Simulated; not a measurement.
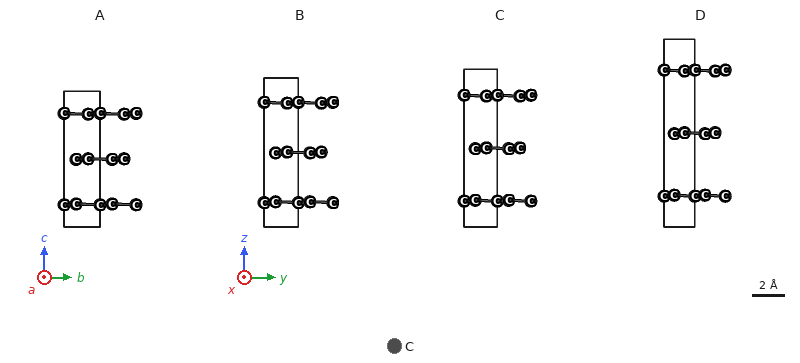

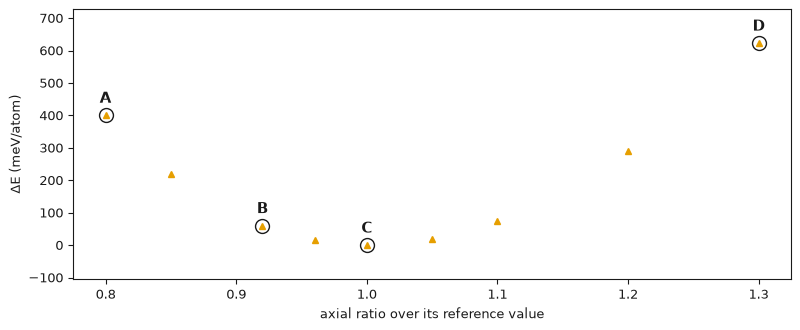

Energy scan for a crystal of C (R-3m), in which the ratio of the cell's length along z to its lengths across, counted as 1 for the reference, is changed at fixed volume (a c/a path), with the atoms kept at their fractional coordinates. x, y and z are the Cartesian axes of the input. The lettered frames are marked on the plot. A ball-and-stick model of the conventional cell (3 times the calculation's cell), repeated 2 × 2 × 1 with one cell outlined, seen along the a axis. Lengths and directions refer to the drawn axes.

The calculation used DFT r2SCAN, scalar-relativistic, plane waves, PAW. Set-up: plane-wave cutoff 500 eV; k-point mesh 12 × 12 × 12; occupations gaussian; smearing width 0.05 eV; no spin polarisation. Energies (free energies at the smearing named) are counted from the cell as listed in its source, which wasn't relaxed.

Describe the profile.

The lowest computed point lies at the relative ratio 1.00 (0 meV/atom). The distortion keeps the space group R-3m. At the relative ratio 1.30 the cell of the drawing goes a 2.456 → 2.250 Å, b 2.456 → 2.250 Å, c 10.041 → 11.960 Å.

Limits of the set-up: without a dispersion correction the spacing of layers or molecules that only dispersion holds together is unreliable.

Cost: 9 of the runs behind this (r2SCAN single point; inputs of 2 atoms) took 4.5 to 7.2 s of wall time each (median 4.8 s), on one thread of Arm Neoverse V1. Launch command: `dft run input.yaml --threads 1 --pin off --max-ram 2560MiB --backend cpu --events-out ev --progress --plain --runs-dir out`. The hosts were shared with other jobs. The program was a development build.
